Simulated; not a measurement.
Input of the run:

```
crystal:
  lattice:
    - [3.8876750279, 0.0, 0.0]
    - [-1.943837514, 3.3668253358, 0.0]
    - [0.0, 0.0, 6.3807248125]
  atoms:
    - { symbol: Al, position: [0.3333333333, 0.6666666667, 4.36902e-05] }
    - { symbol: Al, position: [0.6666666667, 0.3333333333, 0.5000436902] }
    - { symbol: P, position: [0.3333333333, 0.6666666667, 0.3749563098] }
    - { symbol: P, position: [0.6666666667, 0.3333333333, 0.8749563098] }
basis:
  ecutwfc: 420
kpoints:
  mp_grid: { grid: [9, 9, 4] }
  band_path:
    path:
      - [[0.0, 0.0, 0.0], [0.5, 0.0, 0.0], [0.33333333, 0.33333333, 0.0], [0.0, 0.0, 0.0], [0.0, 0.0, 0.5], [0.5, 0.0, 0.5], [0.33333333, 0.33333333, 0.5], [0.0, 0.0, 0.5]]
      - [[0.5, 0.0, 0.5], [0.5, 0.0, 0.0]]
      - [[0.33333333, 0.33333333, 0.5], [0.33333333, 0.33333333, 0.0]]
    npoints: 14
hamiltonian:
  xc: pbesol
scf:
  occupations: { method: gaussian, width: 0.02 }
  n_extra_bands: 10
output:
  forces: true
  stress: true
  eigenvalues: true
  populations: true
  dos: { projected: true, de: 0.02, nscf_kmesh: { grid: [14, 14, 6] } }
  bader: true
  write_density: true
  write_potential: true
  elf: true
  volumetric_format: npy
```

Command:
```bash
dft run input.yaml --threads 1 --pin off --max-ram 2560MiB --backend cpu --events-out ev --progress --plain --runs-dir out
```

What does the calculation give for the electronic structure? The path is Γ–M–K–Γ–A–L–H–A|L–M|H–K.

The material is gapped. The gap along this path is 1.84 eV and indirect, from the valence-band top at Γ to the conduction-band bottom at M; the smallest direct gap is 2.26 eV, at Γ. Two bands meet at the valence-band top at Γ: it is doubly degenerate (spin aside). The next level lies only 0.11 eV lower. The top valence band spans 2.4 eV and the lowest conduction band 2.0 eV. The direct gaps are 2.26 eV at Γ, 2.69 eV at M and 4.55 eV at K.

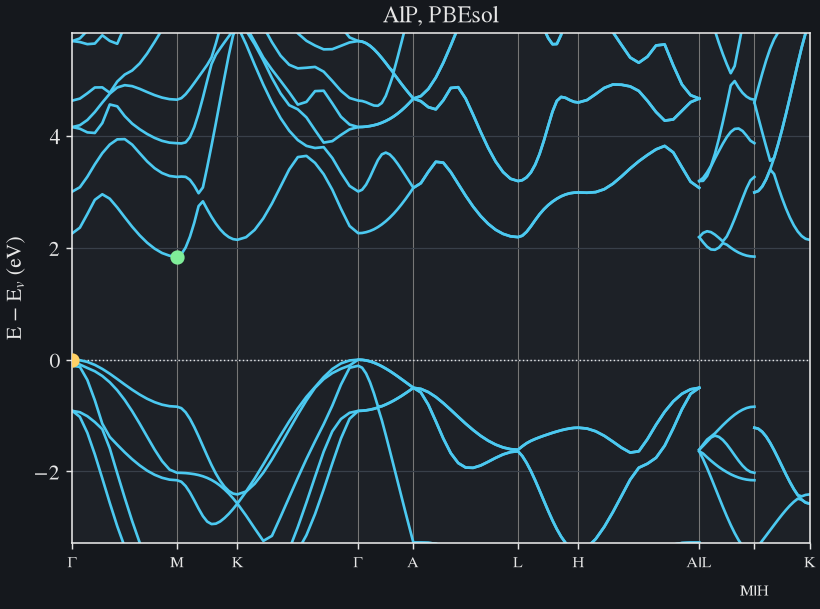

Band structure. Energies are counted from the top of the valence band.

The PBEsol single point behind this (4 atoms in its input) took 72 s of wall time on one thread of Intel Xeon Platinum 8488C (Sapphire Rapids). The host was shared with other jobs. The program was a development build.
